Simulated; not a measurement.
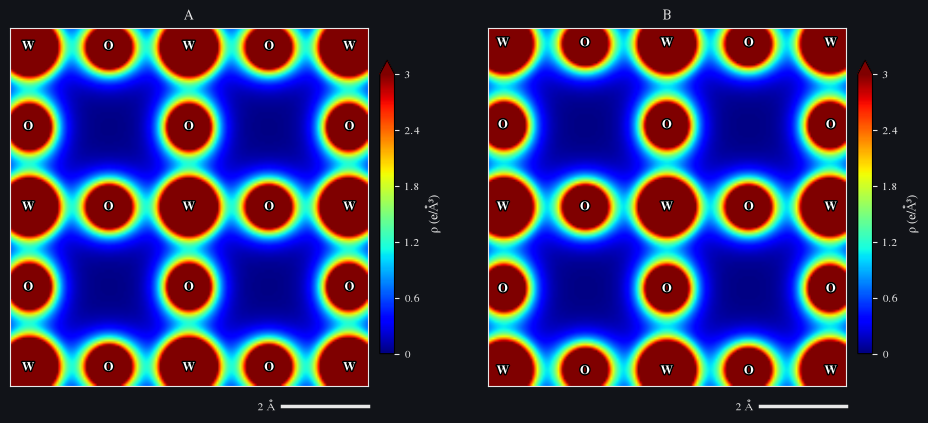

WO$_{3}$. The valence electron density of two cells that differ in size, on the (010) plane of each (indices in the axes of the calculation cell), at one length scale and on one colour scale: B has 13.8 Å³ an atom and A 13.0.

All numbers below come from an electronic-structure code, Kohn-Sham DFT of a periodic cell, PBE, built-in PAW.

The density is the valence pseudo-density of a PAW calculation; it isn't the true density close to the nuclei.

The larger cell:

```xyz
4
Lattice="3.8062 0.0000 0.0000 0.0000 3.8062 0.0000 0.0000 0.0000 3.8062" Properties=species:S:1:pos:R:3 pbc="T T T"
W     0.0000    0.0000    0.0000
O     1.9031    0.0000    0.0000
O     0.0000    1.9031    0.0000
O     0.0000    0.0000    1.9031
```

The smaller cell: a = 3.729 Å, b = 3.729 Å, c = 3.729 Å, α = 90.00°, β = 90.00°, γ = 90.00°.

**What changes from the larger cell to the smaller?**

From the larger cell to the smaller, W–O goes from 1.90 to 1.86 Å, and the density at its midpoint from 1.1 to 1.2 e/Å³; the pressure goes from 3.8 to 22 GPa; the Kohn–Sham gap goes from 0.71 eV to 0.80 eV.

Of two timed runs behind this (PBE single point; inputs of 4 atoms), the shorter took 1.1 s of wall time and the longer 1.2 s, on 2 threads of Arm Neoverse V1. Launch command: `dft run input.yaml --threads 2 --pin off --max-ram 5120MiB --backend cpu --events-out ev --progress --plain --runs-dir out`. The hosts were shared with other jobs. The program was a development build.
